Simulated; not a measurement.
# Geometry relaxation of Al8P8C (part 2 of 2)

The same run, continued: Al8P8C (slab, 17 atoms in the cell); DFT PBE, scalar-relativistic, plane waves, PAW, PAW set soft_1; cutoff 420 eV, 6×6×1 k-mesh, Gaussian smearing of 0.05 eV, collinear spins. The structure derives from an entry of the Crystallography Open Database. The run did not end well. The input holds or restrains some coordinates. Forces given for the steps count only the free coordinates.

Geometry of the input (Å; fractional positions):
```
7.7874  0.0000  0.0000
-3.8937  6.7441  0.0000
0.0000  0.0000  18.9407
P  0.0000  0.0000  0.2112
P  -0.0000  0.5000  0.2112
P  0.5000  0.0000  0.2112
P  0.5000  0.5000  0.2112
Al 0.1667  0.3333  0.2531
Al 0.1667  0.8333  0.2531
Al 0.6667  0.3333  0.2531
Al 0.6667  0.8333  0.2531
P  0.1667  0.3333  0.3928
P  0.1667  0.8333  0.3928
P  0.6667  0.3333  0.3928
P  0.6667  0.8333  0.3928
Al 0.3333  0.1667  0.3593
Al 0.3333  0.6667  0.3593
Al 0.8333  0.1667  0.3593
Al 0.8333  0.6667  0.3593
C  0.2500  0.5000  0.4616
```

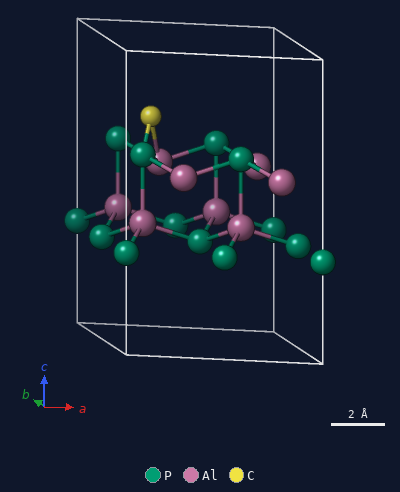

Figure 1. The geometry at step 1 of the log (ball-and-stick view of the cell of the calculation, with the vacuum cut short, seen slightly off an axis).

The program's output, continued:
```
SCF iter   1: F=—  HF=-10594.416471 eV  |F-HF|=—  |Δ(HF+E_count)|=         —  Δρ=8.92e-5 (↑5.67e-5 ↓8.92e-5)  dr2=3.50e-4  dr2_m=1.55e-5  M=1.889 μB ∫|m|=1.996 μB  β_m=1.20  ethr=5.16e-7  p=0.061 e·Å  D=1.12e-2 V/Å  ΔV_dip=-0.21 eV  dr2_dipole=2.78e-5  V_vac-E_F(+/−)=5.49/5.71 eV  ⟨swp⟩=2.0  Hψ=3491  notcnv=0
efield: sawtooth ramp at fractional position 0.8164 (handed on by an earlier solve), width 0.0400; the density the first Hamiltonian is built on has a dipole p = 0.061 e·Å; the dipole correction subtracts the counter field D = 1.12e-2 V/Å, which shifts the + side's vacuum level by -0.21 eV against the − side's; the planar-averaged density in the ramp window peaks in size at 1.5e-7 e/Å³
preconditioner: auto → Resta (q_TF=auto, 1.745 Å⁻¹)  ε∞=2.5  [insulator: Δε(μ)=0.055 eV  Ē_g=7.850 eV  σ=0.050 eV  W_gap=0.56  n_scr=82 (ndim 8)  ℏωp=9.7 eV  f_vac=0.587  D(μ)=2.39/eV (n_scr^D=2)  ε∞_Penn≈2.5  vacuum switching on, ρ_ref=4.5e-3 e/Å³]
spin=Collinear: Resta preconditioning applied to the charge; magnetization (m = ρ↑ − ρ↓) channel mixes plain (no charge-response kernel on spin).
SCF iter   2: F=—  HF=-10594.416470 eV  |F-HF|=—  |Δ(HF+E_count)|=   6.04e-7  Δρ=5.32e-5 (↑5.32e-5 ↓3.47e-5)  dr2=2.06e-4  dr2_m=7.23e-6  M=1.894 μB ∫|m|=2.000 μB  β_m=1.20  ethr=5.15e-7  p=0.064 e·Å  D=1.16e-2 V/Å  ΔV_dip=-0.22 eV  dr2_dipole=6.63e-5  V_vac-E_F(+/−)=5.49/5.71 eV  ⟨swp⟩=2.0  Hψ=1912  notcnv=0  κ⁻¹=1.0e0(r=1)
density mixer auto → broyden: gapped, with many states about μ (density of states about μ 0.52 of a free-electron gas's, 82 screened modes)
SCF iter   3: F=—  HF=-10594.416454 eV  |F-HF|=—  |Δ(HF+E_count)|=   1.57e-5  Δρ=2.41e-5 (↑2.34e-5 ↓2.41e-5)  dr2=1.88e-5  dr2_m=1.07e-6  M=1.894 μB ∫|m|=2.001 μB  β_m=1.20  ethr=3.03e-7  p=0.062 e·Å  D=1.12e-2 V/Å  ΔV_dip=-0.21 eV  dr2_dipole=3.14e-8  V_vac-E_F(+/−)=5.50/5.71 eV  ⟨swp⟩=2.0  Hψ=1226  notcnv=0  κ⁻¹=2.3e-2(r=2)
SCF iter   4: F=—  HF=-10594.416452 eV  |F-HF|=—  |Δ(HF+E_count)|=   2.49e-6  Δρ=1.46e-5 (↑1.46e-5 ↓1.27e-5)  dr2=6.32e-6  dr2_m=1.34e-7  M=1.895 μB ∫|m|=2.002 μB  β_m=1.20  ethr=2.77e-8  p=0.062 e·Å  D=1.12e-2 V/Å  ΔV_dip=-0.21 eV  dr2_dipole=2.76e-7  V_vac-E_F(+/−)=5.50/5.71 eV  ⟨swp⟩=2.0  Hψ=1834  notcnv=0  κ⁻¹=3.9e-3(r=3)
iter 5 did not close the SCF: its close was put off for a magnetic moment that had not settled (scf_convergence_deferred on its scf_iter line)
SCF iter   5: F=-10594.416451 eV  HF=-10594.416451 eV  |F-HF|=1.92e-7  |Δ(HF+E_count)|=   1.21e-6  Δρ=6.15e-6 (↑4.82e-6 ↓6.15e-6)  dr2=6.49e-7  dr2_m=4.11e-8  M=1.896 μB ∫|m|=2.003 μB  β_m=1.20  ethr=1.84e-9  p=0.061 e·Å  D=1.11e-2 V/Å  ΔV_dip=-0.21 eV  dr2_dipole=4.53e-9  V_vac-E_F(+/−)=5.50/5.71 eV  ⟨swp⟩=8.5  Hψ=7515  notcnv=0  κ⁻¹=2.6e-4(r=4)
SCF iter   6: F=-10594.416451 eV  HF=-10594.416451 eV  |F-HF|=3.15e-8  |Δ(HF+E_count)|=   3.37e-7  Δρ=2.31e-6 (↑2.29e-6 ↓2.31e-6)  dr2=1.07e-7  dr2_m=3.90e-9  M=1.895 μB ∫|m|=2.003 μB  ethr=9.55e-10  p=0.061 e·Å  D=1.11e-2 V/Å  ΔV_dip=-0.21 eV  dr2_dipole=8.29e-11  V_vac-E_F(+/−)=5.50/5.71 eV  ⟨swp⟩=2.0  Hψ=4255  notcnv=0
SCF 2 converged in 6 iterations: F = -10594.416451 eV  dr2 = 1.07e-7
relax step   2: F+E_penalty+E_count = -10594.41645110 eV  Δ(F+E_penalty+E_count) = -4.451e-4 eV  max|allowed force component| = 1.052e-1 eV/Å  Δτ_max = 0.0036 Å  (6 SCF iters, dr2 threshold 1.25e-6 eV, accepted)
SCF iter   1: F=—  HF=-10594.417014 eV  |F-HF|=—  |Δ(HF+E_count)|=         —  Δρ=2.59e-4 (↑1.70e-4 ↓2.59e-4)  dr2=3.02e-3  dr2_m=1.28e-4  M=1.896 μB ∫|m|=2.003 μB  β_m=1.20  ethr=4.42e-5  p=0.061 e·Å  D=1.11e-2 V/Å  ΔV_dip=-0.21 eV  dr2_dipole=2.31e-4  V_vac-E_F(+/−)=5.48/5.70 eV  ⟨swp⟩=2.0  Hψ=2544  notcnv=0  defer=129
efield: sawtooth ramp at fractional position 0.8164 (handed on by an earlier solve), width 0.0400; the density the first Hamiltonian is built on has a dipole p = 0.061 e·Å; the dipole correction subtracts the counter field D = 1.11e-2 V/Å, which shifts the + side's vacuum level by -0.21 eV against the − side's; the planar-averaged density in the ramp window peaks in size at 1.5e-7 e/Å³
preconditioner: auto → Resta (q_TF=auto, 1.745 Å⁻¹)  ε∞=2.5  [insulator: Δε(μ)=0.060 eV  Ē_g=7.847 eV  σ=0.050 eV  W_gap=0.60  n_scr=82 (ndim 8)  ℏωp=9.7 eV  f_vac=0.587  D(μ)=2.18/eV (n_scr^D=2)  ε∞_Penn≈2.5  vacuum switching on, ρ_ref=4.5e-3 e/Å³]
spin=Collinear: Resta preconditioning applied to the charge; magnetization (m = ρ↑ − ρ↓) channel mixes plain (no charge-response kernel on spin).
SCF iter   2: F=—  HF=-10594.416997 eV  |F-HF|=—  |Δ(HF+E_count)|=   1.64e-5  Δρ=1.53e-4 (↑1.53e-4 ↓1.03e-4)  dr2=1.72e-3  dr2_m=5.77e-5  M=1.909 μB ∫|m|=2.015 μB  β_m=1.20  ethr=4.44e-6  p=0.068 e·Å  D=1.23e-2 V/Å  ΔV_dip=-0.23 eV  dr2_dipole=5.46e-4  V_vac-E_F(+/−)=5.49/5.72 eV  ⟨swp⟩=2.0  Hψ=2311  notcnv=0  defer=129  κ⁻¹=1.0e0(r=1)
density mixer auto → broyden: gapped, with many states about μ (density of states about μ 0.52 of a free-electron gas's, 82 screened modes)
SCF iter   3: F=—  HF=-10594.416855 eV  |F-HF|=—  |Δ(HF+E_count)|=   1.42e-4  Δρ=7.00e-5 (↑6.63e-5 ↓7.00e-5)  dr2=1.62e-4  dr2_m=6.98e-6  M=1.909 μB ∫|m|=2.015 μB  β_m=1.20  ethr=2.52e-6  p=0.062 e·Å  D=1.13e-2 V/Å  ΔV_dip=-0.21 eV  dr2_dipole=9.94e-7  V_vac-E_F(+/−)=5.49/5.71 eV  ⟨swp⟩=2.0  Hψ=1213  notcnv=0  defer=129  κ⁻¹=2.2e-2(r=2)
SCF iter   4: F=—  HF=-10594.417006 eV  |F-HF|=—  |Δ(HF+E_count)|=   1.51e-4  Δρ=4.01e-5 (↑4.01e-5 ↓3.68e-5)  dr2=4.83e-5  dr2_m=5.82e-7  M=1.911 μB ∫|m|=2.018 μB  β_m=1.20  ethr=2.38e-7  p=0.062 e·Å  D=1.12e-2 V/Å  ΔV_dip=-0.21 eV  dr2_dipole=9.32e-7  V_vac-E_F(+/−)=5.50/5.71 eV  ⟨swp⟩=2.0  Hψ=1838  notcnv=0  defer=129  κ⁻¹=4.1e-3(r=3)
SCF iter   5: F=—  HF=-10594.416996 eV  |F-HF|=—  |Δ(HF+E_count)|=   1.03e-5  Δρ=1.73e-5 (↑1.37e-5 ↓1.73e-5)  dr2=4.70e-6  dr2_m=3.26e-7  M=1.912 μB ∫|m|=2.020 μB  β_m=1.20  ethr=7.11e-8  p=0.061 e·Å  D=1.11e-2 V/Å  ΔV_dip=-0.21 eV  dr2_dipole=1.05e-8  V_vac-E_F(+/−)=5.50/5.71 eV  ⟨swp⟩=2.0  Hψ=1894  notcnv=0  defer=129  κ⁻¹=2.8e-4(r=4)
SCF iter   6: F=—  HF=-10594.416998 eV  |F-HF|=—  |Δ(HF+E_count)|=   2.41e-6  Δρ=6.81e-6 (↑6.60e-6 ↓6.81e-6)  dr2=9.62e-7  dr2_m=2.57e-8  M=1.911 μB ∫|m|=2.019 μB  β_m=1.20  ethr=6.92e-9  p=0.061 e·Å  D=1.10e-2 V/Å  ΔV_dip=-0.21 eV  dr2_dipole=2.84e-8  V_vac-E_F(+/−)=5.50/5.71 eV  ⟨swp⟩=2.0  Hψ=1912  notcnv=0  defer=129  κ⁻¹=4.5e-5(r=5)
iter 7 did not close the SCF: its close was put off for a magnetic moment that had not settled (scf_convergence_deferred on its scf_iter line)
SCF iter   7: F=-10594.416998 eV  HF=-10594.416998 eV  |F-HF|=5.04e-8  |Δ(HF+E_count)|=   2.24e-7  Δρ=2.72e-6 (↑2.72e-6 ↓2.08e-6)  dr2=1.56e-7  dr2_m=9.81e-9  M=1.911 μB ∫|m|=2.019 μB  β_m=1.20  ethr=1.02e-9  p=0.061 e·Å  D=1.10e-2 V/Å  ΔV_dip=-0.21 eV  dr2_dipole=1.66e-8  V_vac-E_F(+/−)=5.50/5.71 eV  ⟨swp⟩=12.0  Hψ=7282  notcnv=0  κ⁻¹=9.6e-6(r=6)
SCF iter   8: F=-10594.416998 eV  HF=-10594.416998 eV  |F-HF|=1.42e-9  |Δ(HF+E_count)|=   1.87e-8  Δρ=7.70e-7 (↑6.65e-7 ↓7.70e-7)  dr2=1.70e-8  dr2_m=4.11e-10  M=1.911 μB ∫|m|=2.019 μB  ethr=2.30e-10  p=0.061 e·Å  D=1.10e-2 V/Å  ΔV_dip=-0.21 eV  dr2_dipole=1.74e-11  V_vac-E_F(+/−)=5.50/5.71 eV  ⟨swp⟩=2.0  Hψ=3778  notcnv=0
SCF 3 converged in 8 iterations: F = -10594.416998 eV  dr2 = 1.70e-8
relax step   3: F+E_penalty+E_count = -10594.41699822 eV  Δ(F+E_penalty+E_count) = -5.471e-4 eV  max|allowed force component| = 1.282e-3 eV/Å  Δτ_max = 0.0105 Å  (8 SCF iters, dr2 threshold 6.92e-7 eV, accepted)
iter 1 solved again at ethr=2.50e-11 eV; its pass at ethr=3.10e-3 eV (dr2=1.70e-8 eV) is discarded
SCF iter   1: F=—  HF=-10594.416998 eV  |F-HF|=—  |Δ(HF+E_count)|=         —  Δρ=7.70e-7 (↑6.64e-7 ↓7.70e-7)  dr2=1.69e-8  dr2_m=4.12e-10  M=1.911 μB ∫|m|=2.019 μB  β_m=1.20  ethr=2.50e-11  p=0.061 e·Å  D=1.10e-2 V/Å  ΔV_dip=-0.21 eV  dr2_dipole=1.67e-11  V_vac-E_F(+/−)=5.50/5.71 eV  ⟨swp⟩=1.0  Hψ=3328  notcnv=0
```

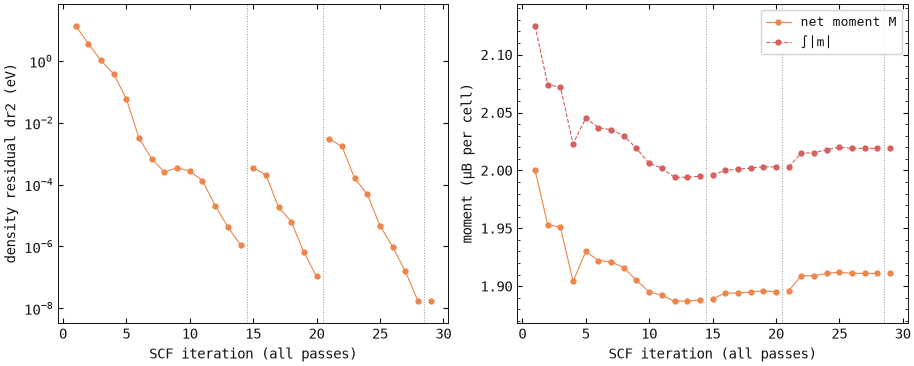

Figure 2. Convergence of the self-consistent field: density residual dr2 and magnetic moment against the SCF iteration. Dotted lines part the SCF passes that the log prints in full. The net moment goes from 2.0 to 1.9 μB per cell.

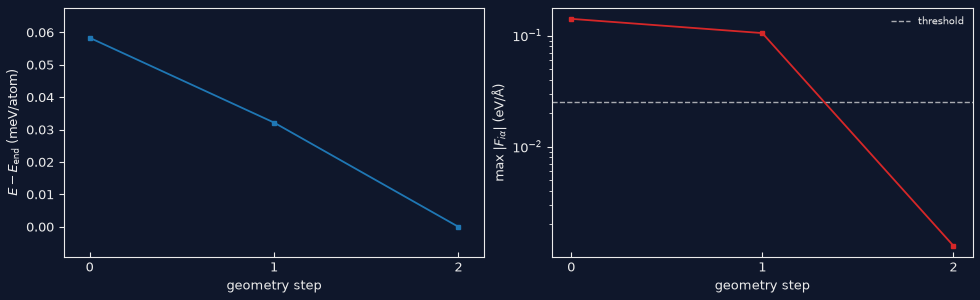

Figure 3. Progress of the restrained relaxation, step by step (the first geometry is step 0 here and step 1 in the log). The run was cut off at its time limit before it had confirmed the relaxation, so the last structure need not be the relaxed one. C17 moves most: 0.014 Å. P and Al stay in place. The cell stays as it was. Among the contacts that change: Al14–C17 2.240 → 2.253 Å, P9–C17 1.720 → 1.731 Å. After 2 geometry steps the energy has fallen by 0.1 meV per atom. The largest force component goes from 0.14 to 0.0013 eV/Å. (Atoms are counted from 1 in the order of the input.)

```
efield: sawtooth ramp at fractional position 0.8164 (handed on by an earlier solve), width 0.0400; the density the first Hamiltonian is built on has a dipole p = 0.061 e·Å; the dipole correction subtracts the counter field D = 1.10e-2 V/Å, which shifts the + side's vacuum level by -0.21 eV against the − side's; the planar-averaged density in the ramp window peaks in size at 1.5e-7 e/Å³
preconditioner: auto → Resta (q_TF=auto, 1.745 Å⁻¹)  ε∞=2.5  [insulator: Δε(μ)=0.077 eV  Ē_g=7.848 eV  σ=0.050 eV  W_gap=0.72  n_scr=82 (ndim 8)  ℏωp=9.7 eV  f_vac=0.587  D(μ)=1.78/eV (n_scr^D=2)  ε∞_Penn≈2.5  vacuum switching on, ρ_ref=4.5e-3 e/Å³]
spin=Collinear: Resta preconditioning applied to the charge; magnetization (m = ρ↑ − ρ↓) channel mixes plain (no charge-response kernel on spin).
```

Trajectory as extended XYZ (Å, eV, eV/Å), 3 frames, from step=1 to step=3:
```
17
Lattice="7.7874 0.0000 0.0000 -3.8937 6.7441 0.0000 0.0000 0.0000 18.9407" Properties=species:S:1:pos:R:3:forces:R:3 step=1 energy=-10594.41601
P     0.0000    0.0000    4.0000    0.0000   0.1744   0.5761
P    -1.9468    3.3720    4.0000   -0.0092  -0.0148   0.4854
P     3.8937    0.0000    4.0000    0.0000   0.0125   0.3999
P     1.9468    3.3720    4.0000    0.0092  -0.0148   0.4854
Al    0.0000    2.2480    4.7948    0.0000   0.2333  -0.9757
Al   -1.9468    5.6201    4.7948    0.0751   0.0909  -0.2521
Al    3.8937    2.2480    4.7948    0.0000  -0.1035  -0.3967
Al    1.9468    5.6201    4.7948   -0.0751   0.0909  -0.2521
P     0.0000    2.2480    7.4407    0.0000  -1.1743  -0.1723
P    -1.9468    5.6201    7.4407   -0.1989   0.0085  -0.1907
P     3.8937    2.2480    7.4407    0.0000   0.1258   0.0004
P     1.9468    5.6201    7.4407    0.1989   0.0085  -0.1907
Al    1.9468    1.1240    6.8052    0.5301  -0.4227  -0.2955
Al    0.0000    4.4961    6.8052    0.0000   0.4404   0.7709
Al    5.8405    1.1240    6.8052   -0.5301  -0.4227  -0.2955
Al    3.8937    4.4961    6.8052    0.0000   0.0663   0.1613
C     0.0000    3.3720    8.7431    0.0000   0.9013   0.1414
17
Lattice="7.7874 0.0000 0.0000 -3.8937 6.7441 0.0000 0.0000 0.0000 18.9407" Properties=species:S:1:pos:R:3:forces:R:3 step=2 energy=-10594.41645
P     0.0000    0.0000    4.0000    0.0000   0.1750   0.5762
P    -1.9468    3.3720    4.0000   -0.0092  -0.0155   0.4847
P     3.8937    0.0000    4.0000    0.0000   0.0123   0.4000
P     1.9468    3.3720    4.0000    0.0092  -0.0155   0.4847
Al    0.0000    2.2480    4.7948    0.0000   0.2344  -0.9754
Al   -1.9468    5.6201    4.7948    0.0752   0.0901  -0.2526
Al    3.8937    2.2480    4.7948    0.0000  -0.1027  -0.3972
Al    1.9468    5.6201    4.7948   -0.0752   0.0901  -0.2526
P     0.0000    2.2480    7.4407    0.0000  -1.1366  -0.1378
P    -1.9468    5.6201    7.4407   -0.1978   0.0084  -0.1900
P     3.8937    2.2480    7.4407    0.0000   0.1243   0.0004
P     1.9468    5.6201    7.4407    0.1978   0.0084  -0.1900
Al    1.9468    1.1240    6.8052    0.5284  -0.4206  -0.2932
Al    0.0000    4.4961    6.8052    0.0000   0.4368   0.7701
Al    5.8405    1.1240    6.8052   -0.5284  -0.4206  -0.2932
Al    3.8937    4.4961    6.8052    0.0000   0.0661   0.1605
C     0.0000    3.3720    8.7467    0.0000   0.8656   0.1052
17
Lattice="7.7874 0.0000 0.0000 -3.8937 6.7441 0.0000 0.0000 0.0000 18.9407" Properties=species:S:1:pos:R:3:forces:R:3 step=3 energy=-10594.41700
P     0.0000    0.0000    4.0000    0.0000   0.1763   0.5763
P    -1.9468    3.3720    4.0000   -0.0093  -0.0170   0.4829
P     3.8937    0.0000    4.0000    0.0000   0.0116   0.3999
P     1.9468    3.3720    4.0000    0.0093  -0.0170   0.4829
Al    0.0000    2.2480    4.7948    0.0000   0.2368  -0.9745
Al   -1.9468    5.6201    4.7948    0.0756   0.0878  -0.2540
Al    3.8937    2.2480    4.7948    0.0000  -0.1006  -0.3984
Al    1.9468    5.6201    4.7948   -0.0756   0.0878  -0.2540
P     0.0000    2.2480    7.4407    0.0000  -1.0290  -0.0372
P    -1.9468    5.6201    7.4407   -0.1948   0.0076  -0.1878
P     3.8937    2.2480    7.4407    0.0000   0.1208   0.0005
P     1.9468    5.6201    7.4407    0.1948   0.0076  -0.1878
Al    1.9468    1.1240    6.8052    0.5236  -0.4145  -0.2870
Al    0.0000    4.4961    6.8052    0.0000   0.4268   0.7678
Al    5.8405    1.1240    6.8052   -0.5236  -0.4145  -0.2870
Al    3.8937    4.4961    6.8052    0.0000   0.0649   0.1588
C     0.0000    3.3720    8.7572    0.0000   0.7644  -0.0013
```

Outcome:

```tsv
quantity	value
outcome	stopped at the time limit
wall time	8.2 min
peak memory	1.8 GiB
```

What went wrong:

The run was cut off by its time limit, so the output is incomplete.

Hardware used: one thread of Intel Xeon Platinum 8259CL (Skylake/Cascade Lake). The host was shared, and the program was a development build.
